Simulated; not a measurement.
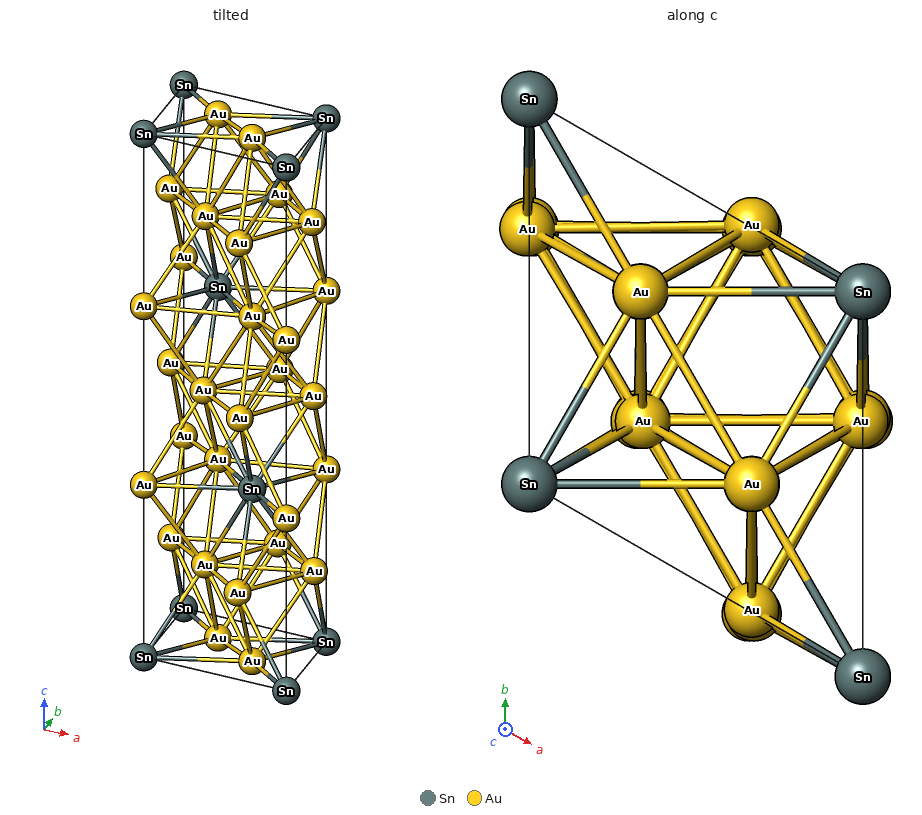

The crystal in a ball-and-stick representation, seen slightly off an axis and along the c axis. The outline marks the conventional unit cell. Cell: a = 5.18 Å, b = 5.18 Å, c = 14.64 Å, α = 90.00°, β = 90.00°, γ = 120.00°.

Its origin is a structure as deposited in the Crystallography Open Database. Earlier steps of the study may have refined or changed the cell and positions. It went into a calculation with the program.

Q: Characterise what is shown.

A: The material is SnAu5. Its lattice is rhombohedral (trigonal R), its space group R32 (No. 155). One cell contains 3 Sn, 15 Au, 18 atoms in all. The Sn atoms are each bonded to twelve Au in an anticuboctahedral arrangement at about 3.0 Å. Au takes two kinds of site: 6c with nine Au and three Sn in an anticuboctahedral arrangement (about 3.0 Å to Au, 3.0 Å to Sn); 9e with ten Au and two Sn in an anticuboctahedral arrangement (about 2.9 to 3.0 Å to Au, 3.0 Å to Sn). The bonds build a three-dimensional framework.

Setup: DFT PBE, scalar-relativistic, plane waves, PAW; wavefunction cutoff 420 eV, k-points about 0.12 Å⁻¹ apart, Gaussian smearing of 0.1 eV, no spin polarisation.

Q: How large a gap does the method give, if there is one?

A: No gap: in this calculation bands cross the Fermi level.

Q: How are the electrons shared out in a Bader analysis?

A: Sn +0.87 e; Au -0.22 to -0.14 e.

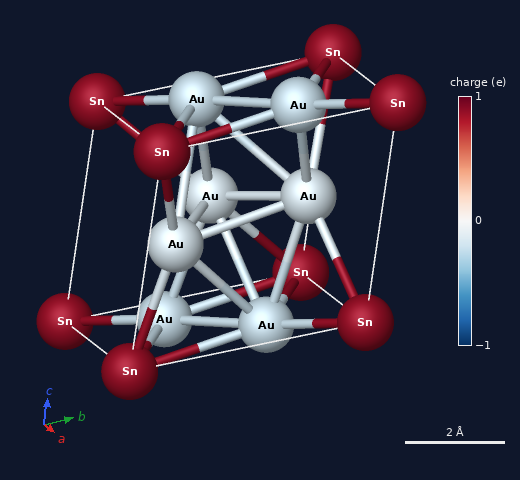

The atoms coloured by those charges. The run's cell of 6 atoms is drawn in a reduced setting, so axes and origin can differ from the first picture.

Q: Does the calculation find this structure at rest?

A: Yes. All forces vanish to within 0.01 eV/Å. The pressure is 0.0 GPa, close to zero.

Cost: a run of the PBE single point behind this (6 atoms in its input) took 7.3 min (wall time) on one thread of Arm Neoverse V1. The command was `dft run input.yaml --threads 1 --pin off --max-ram 2560MiB --backend cpu --events-out ev --progress --plain --runs-dir out`. The host was shared, and the program was a development build.
